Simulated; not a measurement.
Rb$_{2}$S

The calculation's input:

```
crystal:
  lattice:
    - [0.0, 3.8746215378, 3.8746215378]
    - [3.8746215378, 0.0, 3.8746215378]
    - [3.8746215378, 3.8746215378, 0.0]
  atoms:
    - { symbol: Rb, position: [0.25, 0.25, 0.25] }
    - { symbol: Rb, position: [0.75, 0.75, 0.75] }
    - { symbol: S, position: [0.0, 0.0, 0.0] }
basis:
  ecutwfc: 420
kpoints:
  mp_grid: { grid: [8, 8, 8] }
hamiltonian:
  xc: pbesol
scf:
  occupations: { method: gaussian, width: 0.05 }
output:
  forces: true
  stress: true
  eigenvalues: true
  write_density: true
  write_potential: true
  elf: true
  volumetric_format: npy
```

Run with:

```sh
dft run input.yaml --threads 1 --pin off --max-ram 2048MiB --backend cpu --events-out ev --progress --plain --runs-dir out
```

Below, planes, directions and counts refer to the conventional cell (a = 7.75 Å, b = 7.75 Å, c = 7.75 Å, α = 90.00°, β = 90.00°, γ = 90.00°).

Space group Fm-3m.

All numbers below come from DFT PBEsol, scalar-relativistic, plane waves, PAW.

**Predict the valence pseudo-density and electron localisation function between the atoms.**

Rb–S (3.36 Å): the density is about 0.1 e/Å³ at the midpoint; the ELF peaks at about 0.85 in the valence shell of S, 0.9 Å from its nucleus, and drops to about 0.05 between the two atoms; a largely ionic contact.

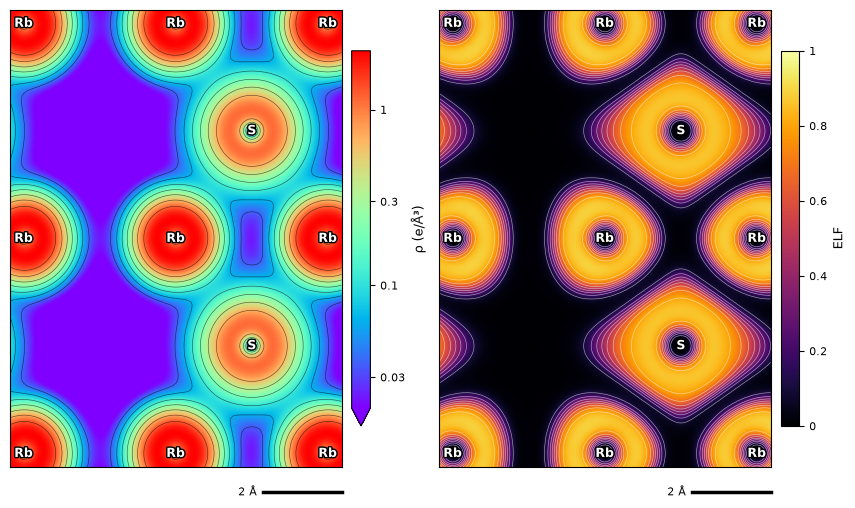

Computed valence pseudo-density and electron localisation function on the (011) plane of the conventional cell, in this order. 

Core electrons are frozen (PAW), and the valence fields are smoothed inside the atomic spheres.

The PBEsol single point behind this (3 atoms in its input) took 1.9 s of wall time on one thread of Intel Xeon 6975P-C (Granite Rapids), with a peak memory of 0.43 GiB. The host was shared, and the program was a development build.
